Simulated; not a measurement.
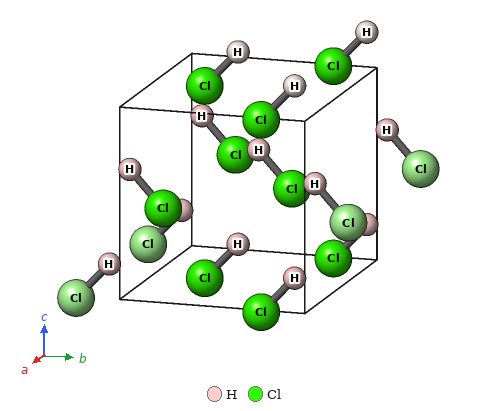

The image is a ball-and-stick drawing of a crystal, viewed slightly off an axis. The parallelepiped is the conventional unit cell. Bonded neighbours in the next cells are drawn too, in fainter colours.

HCl, space group Cmc2_1 (No. 36), a = 6.079 Å, b = 5.002 Å, c = 5.094 Å, α = 90.00°, β = 90.00°, γ = 90.00°. It goes back to a structure as deposited in the Crystallography Open Database. Earlier steps of the study may have refined or changed the cell and positions. It was the input of a calculation with the program.

This one geometry was computed with an electronic-structure code (DFT, plane waves, PAW) at three levels of theory: r2SCAN, LDA and PBE+D3(BJ).

How does the band gap change with the level of theory?

Answer. LDA: a gap of 5.45 eV, direct; PBE+D3(BJ): a gap of 5.89 eV, direct; r2SCAN: a gap of 6.55 eV, direct.

Collect the results in a table.

Answer.
| level | cutoff (eV) | k-mesh of the run's cell | gap (eV) | pressure (GPa) |
| --- | --- | --- | --- | --- |
| r2SCAN | 500 | 6×6×4 | 6.55 | -0.4 |
| LDA | 420 | 6×6×4 | 5.45 | -0.9 |
| PBE+D3(BJ) | 420 | 6×6×4 | 5.89 | 0.0 |

Gaps are taken on the k-mesh or band path of each run.

Wall-clock times with 4 atoms in the input: LDA single point, 62 s; PBE+D3(BJ) single point, 62 s; r2SCAN single point, 86 s. They ran on one thread of Arm Neoverse V1. This isn't a like-for-like benchmark. The hosts were shared, so the times are rough. The program was a development build.
